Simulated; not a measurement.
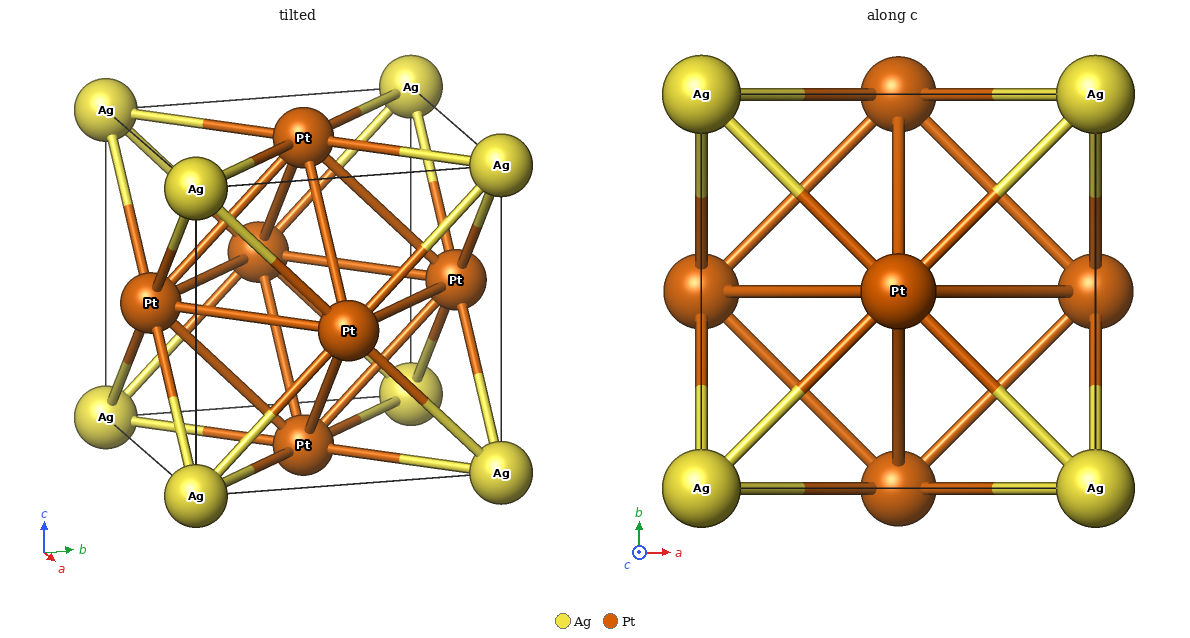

Structure drawing (ball-and-stick), viewed slightly off an axis and along the c axis. One conventional unit cell is framed, with atoms on its boundary repeated. Cell: a = 3.900 Å, b = 3.900 Å, c = 3.900 Å, α = 90.00°, β = 90.00°, γ = 90.00°.

State composition, symmetry and coordination.

The compound is AgPt₃. It is primitive cubic, space group Pm-3m (No. 221). This arrangement goes by the name Cu₃Au (L1₂) type. One cell contains 1 Ag, 3 Pt, 4 atoms in all. The coordination shell of Ag holds twelve Pt in a cuboctahedral arrangement at about 2.8 Å. The coordination shell of Pt holds eight Pt and four Ag in a cuboctahedral arrangement (about 2.8 Å to Pt, 2.8 Å to Ag). The bonds build a three-dimensional framework.

It goes back to a structure as deposited in the Crystallography Open Database. Earlier steps of the study may have refined or changed the cell and positions. It went into a calculation with the program.

At this level of theory the cell isn't at rest (compressed, at 19 GPa), so its distances can differ from those at equilibrium, the more so the softer the solid.

Timing: the PBE single point behind this (4 atoms in its input) took 2.5 s on one thread of Arm Neoverse V1, with a peak memory of 0.33 GiB. The command was `dft run input.yaml --threads 1 --pin off --max-ram 2560MiB --backend cpu --events-out ev --progress --plain --runs-dir out`. The host was shared, and the program was a development build.
